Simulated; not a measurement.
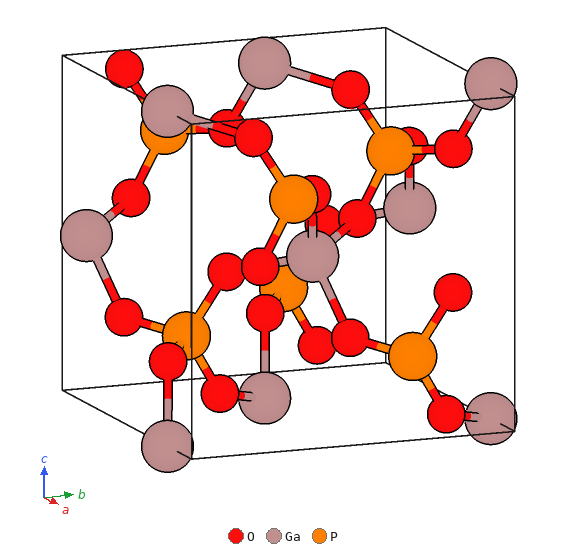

This ball-and-stick model is shown slightly off an axis. The lines enclose the conventional unit cell; boundary atoms appear with their images. Cell: a = 6.99 Å, b = 7.02 Å, c = 6.91 Å, α = 90.00°, β = 90.00°, γ = 90.00°.

The structure is a structure as deposited in the Crystallography Open Database, scaled to 101.3 % of the listed volume; no relaxation was done. It was the input of a calculation with the program.

> What is this?

Its composition is GaPO$_{4}$. Space group C222_1 (No. 20), lattice base-centred orthorhombic. Content of the cell: 4 Ga, 4 P, 16 O (Z = 4). O is coordinated by one P and one Ga in a bent arrangement (about 1.5 Å to P, 1.9 Å to Ga). Around each Ga lie four O in a tetrahedral arrangement at about 1.9 Å. P bonds to four O in a tetrahedral arrangement at about 1.5 Å. The bonds build a three-dimensional framework.

Computational set-up: unnamed code, DFT, PAW plane waves, r2SCAN, 500 eV cutoff, k-points about 0.25 Å⁻¹ apart, Fermi-Dirac smearing of 0.1 eV, no spin polarisation.

> Does it come out as a metal, or with a gap?

An insulator at this level, with a gap of 5.10 eV on the k-mesh.

> How are the electrons shared out in a Bader analysis?

Ga +2.05 e; P +3.94 e; O -1.50 e.

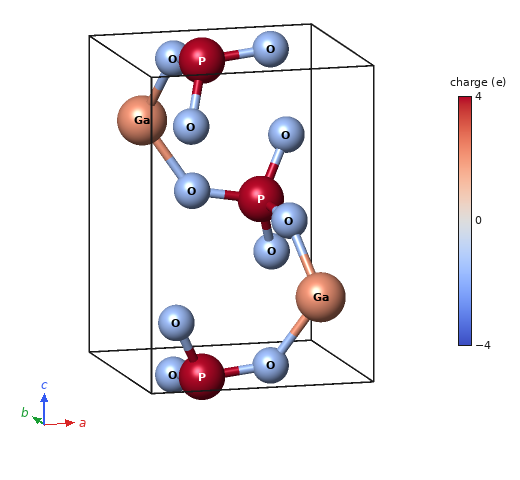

The atoms coloured by those charges. The run's cell of 12 atoms is drawn, so axes and origin can differ from the first picture.

> Does this geometry sit at a stationary point of the energy?

No. The largest force is 2.72 eV/Å, on O. The pressure is 1.2 GPa. The stress isn't hydrostatic: its largest component is 4.4 GPa in size.

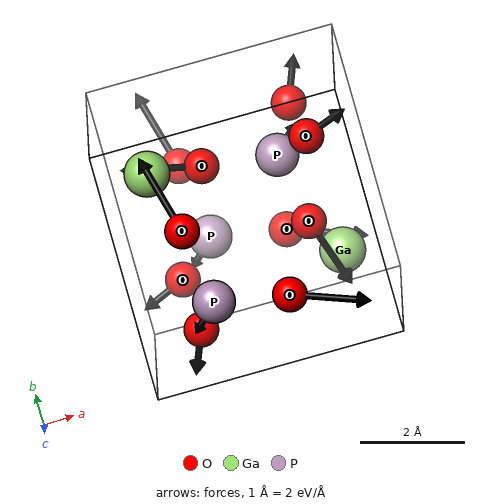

The forces as arrows. The run's cell of 12 atoms is drawn, so axes and origin can differ from the first picture.

The run behind this (12 atoms in its input) needed 4.3 min of wall time on one thread (processor not recorded). The program was a development build.
